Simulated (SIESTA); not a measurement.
# ZnSO₄: 7 runs along one coordinate

System: ZnSO₄ (6 atoms in the cell).
Method: Kohn-Sham DFT of a periodic cell, LDA, PseudoDojo 0.4 standard, converted to PSML, no spin polarisation (SIESTA 5.4.2).

The 7 runs differ only in the geometry, by an even scaling of the cell at fixed fractional positions. The structure derives from a Materials Project entry.

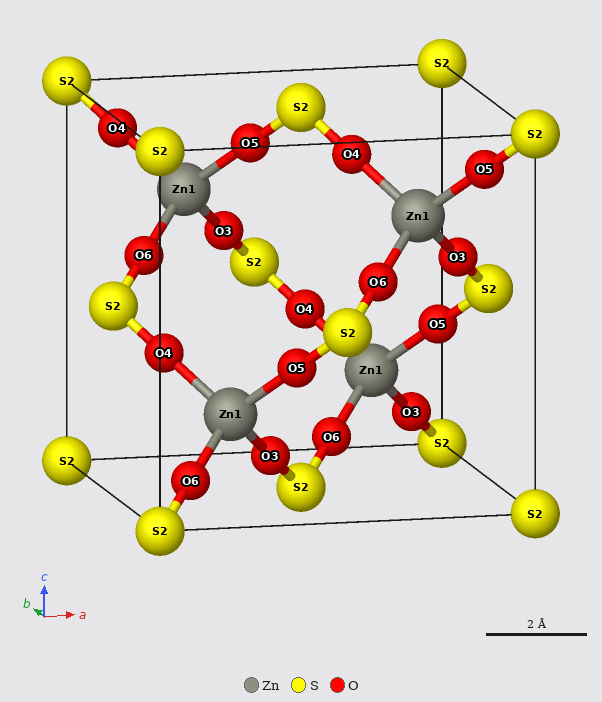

Figure 1. The structure of run 4 (ball-and-stick view of the cell 4 times as large as that of the calculation, set on its symmetry axes, seen slightly off an axis; atoms are numbered from 1 in the order of the input). An atom can appear more than once, as a periodic image.

### Input of run 4
```
SystemName                      ZnSO4
SystemLabel                     ZnSO4
NumberOfSpecies                 3
NumberOfAtoms                   6
%block ChemicalSpeciesLabel
  1  30 Zn
  2  16 S
  3   8 O
%endblock ChemicalSpeciesLabel

LatticeConstant                 1.0 Ang
%block LatticeVectors
     0.0000000000     3.8728039823     3.8728039823
     3.8728039823     0.0000000000     3.8728039823
     3.8728039823     3.8728039823     0.0000000000
%endblock LatticeVectors
AtomicCoordinatesFormat         Fractional
%block AtomicCoordinatesAndAtomicSpecies
     0.7500000000     0.7500000000     0.7500000000  1  Zn
     0.0000000000     0.0000000000     0.0000000000  2  S
     0.3248795800     0.8917068067     0.8917068067  3  O
     0.8917068067     0.3248795800     0.8917068067  3  O
     0.8917068067     0.8917068067     0.8917068067  3  O
     0.8917068067     0.8917068067     0.3248795800  3  O
%endblock AtomicCoordinatesAndAtomicSpecies

%block kgrid.MonkhorstPack
    4   0   0  0.0
    0   4   0  0.0
    0   0   4  0.0
%endblock kgrid.MonkhorstPack
XC.Functional                   LDA
XC.Authors                      PW92
PAO.BasisSize                   DZP
PAO.EnergyShift                 0.003 Ry
Mesh.Cutoff                     800 Ry
OccupationFunction              FD
ElectronicTemperature           0.05 eV
MaxSCFIterations                120
SCF.MustConverge                false
SCF.Mixer.Method                Pulay
SCF.Mixer.Weight                0.25
SCF.Mixer.History               8
SCF.DM.Tolerance                5.0e-05
SCF.H.Tolerance                 1.0e-03 eV
WriteForces                     true
Charge.Mulliken                 end
%block PAO.Basis
  Zn 5
  n=3 0 2
    2.281 0.000
  n=4 0 2
    6.292 0.000
  n=3 1 2
    2.537 0.000
  n=4 1 1
    6.292
  n=3 2 2
    4.164 0.000
%endblock PAO.Basis
```

Command:
```bash
siesta < ZnSO4.fdf > ZnSO4.out 2>&1
```

Lattice vectors (Å) and fractional positions of run 4:
```
   0.000000    3.872804    3.872804
   3.872804    0.000000    3.872804
   3.872804    3.872804    0.000000
Zn  0.750000  0.750000  0.750000
S   0.000000  0.000000  0.000000
O   0.324880  0.891707  0.891707
O   0.891707  0.324880  0.891707
O   0.891707  0.891707  0.891707
O   0.891707  0.891707  0.324880
```

Run 2 differs from it as follows:
```diff
-     0.0000000000     3.8728039823     3.8728039823
-     3.8728039823     0.0000000000     3.8728039823
-     3.8728039823     3.8728039823     0.0000000000
+     0.0000000000     3.8204623771     3.8204623771
+     3.8204623771     0.0000000000     3.8204623771
+     3.8204623771     3.8204623771     0.0000000000
```

### Results, with one run withheld

| run | volume per atom (Å³) | free energy per atom, from the lowest run given (meV) | pressure (GPa) | gap on the mesh (eV) |
| --- | --- | --- | --- | --- |
| 1 | 18.200 | 48.31 | 10.75 | 5.82 |
| 2 | 18.588 | ? | ? | ? |
| 3 | 18.975 | 11.21 | 4.81 | 5.29 |
| 4 | 19.362 | 2.69 | 2.29 | 5.03 |
| 5 | 19.749 | 0.00 | −0.01 | 4.78 |
| 6 | 20.137 | 2.52 | −2.04 | 4.53 |
| 7 | 20.524 | 9.71 | −3.87 | 4.28 |

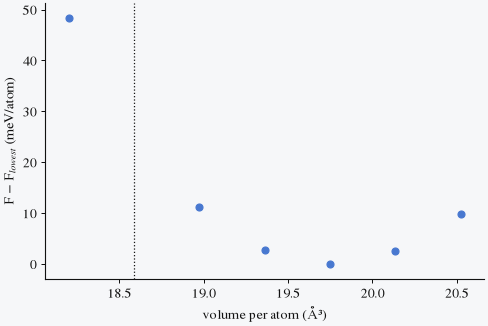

Figure 2. Free energy per atom of the runs given; the dotted line marks run 2.

Fit the runs given and predict run 2.

A cubic polynomial in V^(−2/3) (the Birch–Murnaghan form), fitted to the 6 runs given, misses them by at most 0.01 meV per atom. With x = V^(−2/3) − 0.13819 Å⁻², it reads F = 1.4294 + 2162.6 x + 8.1837e+05 x² + 1.175e+06 x³ (meV per atom). At run 2 it gives 26.14 meV per atom, and the run itself gives 26.18. The slope of the fit gives a pressure −dF/dV of 7.61 GPa there, and the run prints 7.64 GPa. The fit has its minimum at 19.750 Å³ per atom, where V d²F/dV² gives 110 GPa. Cell shape and fractional positions are held, so this is the stiffness under even scaling; the relaxed bulk modulus wasn't computed. The gap on the mesh goes, without turning, from 5.82 eV in run 1 to 4.28 eV in run 7; run 2 has 5.55 eV. These are gaps of this functional on this mesh, which can miss the band edges; they aren't the measured gap.

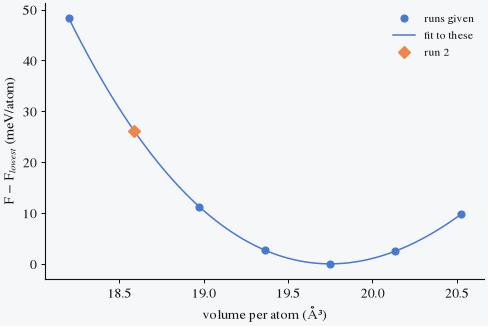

Figure 3. The fit and the withheld run.

### Some lines of the output (run 2)
```
[...]
outcell: Cell volume (Ang**3)        :    111.5264
stepf: Fermi-Dirac step function
siesta: Etot    =     -7763.945652
siesta: FreeEng =     -7763.945652
        iscf     Eharris(eV)        E_KS(eV)     FreeEng(eV)     dDmax    Ef(eV) dHmax(eV)
siesta: E_KS(eV) =            -7778.5894
siesta: E_KS - E_eggbox =     -7778.5894
siesta: Etot    =     -7778.589416
siesta: FreeEng =     -7778.589416
siesta:         Fermi =      -5.689795
siesta: Cell volume =        111.526424 Ang**3
    Orbital volume contribution        =           2.221072 eV
```

Notes: Points of doubt noted for this run: mulliken charges of long orbitals; valence orbitals made in semicore potential. With a small basis of atomic orbitals these values can differ much from converged plane-wave results.

Time and hardware: 7 timed runs behind this (LDA single point; inputs of 6 atoms) took 25 to 28 s of wall time each (median 27 s), on one thread of Arm Neoverse V2. Launch command of the longest: `siesta ZnSO4.fdf > ZnSO4.out 2>&1`. The hosts were shared with other jobs, which can slow a run.
